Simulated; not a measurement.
Start from this file.

```cif
data_structure
_symmetry_space_group_name_H-M 'P 1'
_symmetry_Int_Tables_number 1
_cell_length_a 2.7510
_cell_length_b 2.7510
_cell_length_c 9.0275
_cell_angle_alpha 90.000
_cell_angle_beta 90.000
_cell_angle_gamma 120.000
_cell_volume 59.17
loop_
_atom_site_label
_atom_site_type_symbol
_atom_site_fract_x
_atom_site_fract_y
_atom_site_fract_z
_atom_site_occupancy
Al1 Al 0.00000 0.00000 0.00000 1
Al2 Al 0.33333 0.66667 0.25000 1
Al3 Al 0.00000 0.00000 0.50000 1
Al4 Al 0.66667 0.33333 0.75000 1
```

Describe what this structure looks like.

Answer. The element is aluminium. The symmetry is that of P6_3/mmc (No. 194), on a primitive hexagonal lattice. It belongs to the family called double hexagonal close-packed (α-La type). The cell holds four atoms. Al is surrounded by twelve Al at 2.75 to 2.76 Å. The bonds build a three-dimensional framework.

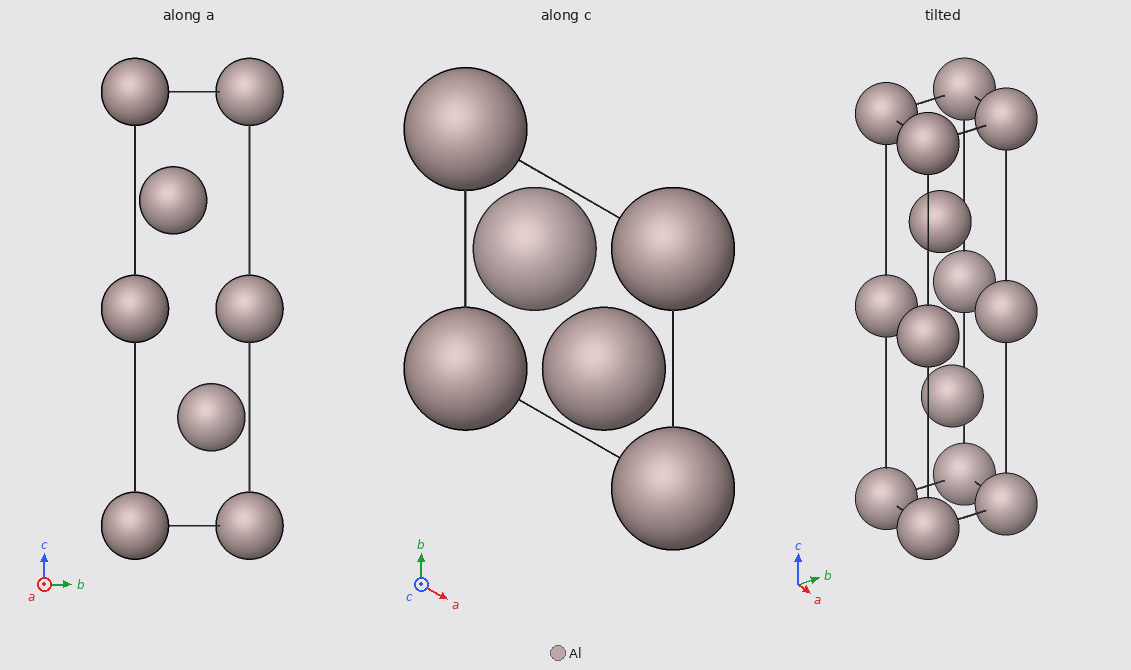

Spheres-only model, viewed along the a axis, along the c axis and slightly off an axis. One conventional unit cell is framed, with atoms on its boundary repeated.

The initial geometry was a structure listed in the Materials Project. It was relaxed with DFT PBE+D3(BJ), scalar-relativistic, plane waves, PAW under a constraint or pressure on the cell, so some stress remains.

At this level of theory the cell isn't at rest (compressed, at 7 GPa), so its distances can differ from those at equilibrium, the more so the softer the solid.

Cost: the PBE+D3(BJ) cell relaxation behind this (4 atoms in its input) took 45 s on one thread of Intel Xeon Platinum 8259CL (Skylake/Cascade Lake), with a peak memory of 0.5 GiB. Command: `dft run input.yaml --threads 1 --pin off --max-ram 3072MiB --backend cpu --events-out ev --progress --plain --runs-dir out`. The host was shared with other jobs. The program was a development build.
